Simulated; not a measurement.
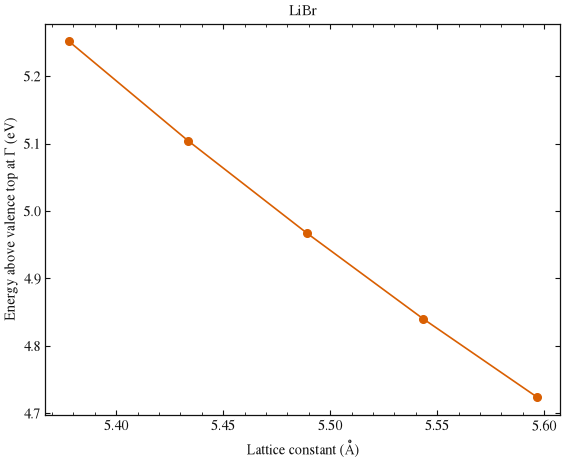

Lowest conduction level at Γ, counted from the valence-band top at Γ.

System: rocksalt LiBr, space group Fm-3m (No. 225), 2 atoms in the primitive cell. The cell is scaled uniformly. PBE, built-in PAW set, no spin polarisation, no spin-orbit coupling, 8×8×8 k mesh, 420 eV cutoff, Fermi-Dirac smearing of 0.03 eV.

> How does this level move from a = 5.378 Å to a = 5.597 Å?

Γ falls by 0.53 eV.

> What is the deformation potential dE/d ln V?

A straight line against ln V has a slope of −4.4 eV at Γ.

The values:
| cell | Γ (eV) | pressure (GPa) |
| --- | --- | --- |
| a = 5.378 Å | 5.25 | 2.2 |
| a = 5.434 Å | 5.10 | 1.2 |
| a = 5.489 Å | 4.97 | 0.3 |
| a = 5.543 Å | 4.84 | −0.4 |
| a = 5.597 Å | 4.72 | −1.1 |

Spin-orbit coupling is left out, which matters for Br. LDA, GGA and most meta-GGA functionals understate gaps.

Run times: 5 timed runs behind this (inputs of 2 atoms) took 1.1 to 7.8 s of wall time each (median 1.2 s), on one thread (processor not recorded). The program was a development build.
